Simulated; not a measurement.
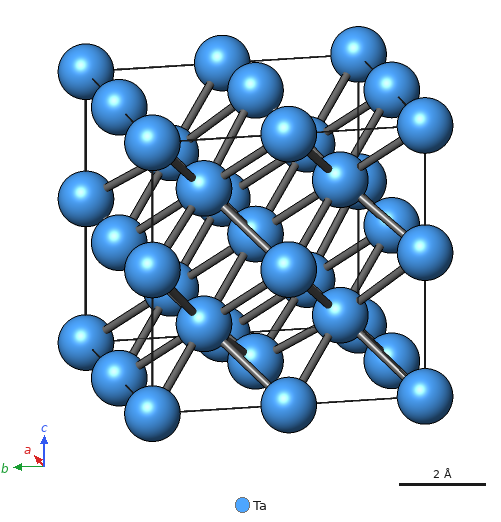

Ball-and-stick representation of a periodic structure, projected from a general direction. The edges of the conventional unit cell are marked.

Describe the arrangement of the atoms.

- The element is tantalum.
- Space group I4mm (No. 107), lattice body-centred tetragonal.
- The cell holds 16 atoms.
- Within bonding distance, the neighbour counts come to Ta 8. Some metal-metal contacts may not be counted.

Origin of the cell: a structure as deposited in the Crystallography Open Database. The cell was then strained or its atoms displaced on purpose. It went into a calculation with the program.

At this level of theory the run's own cell isn't at rest (forces up to 2.1 eV/Å), so its distances can differ from those at equilibrium, the more so the softer the solid.

Run time: the PBEsol single point behind this (8 atoms in its input) took 3.9 min of wall time on one thread of Intel Xeon Platinum 8259CL (Skylake/Cascade Lake), with a peak memory of 1.5 GiB. The host was shared with other jobs. The program was a development build.
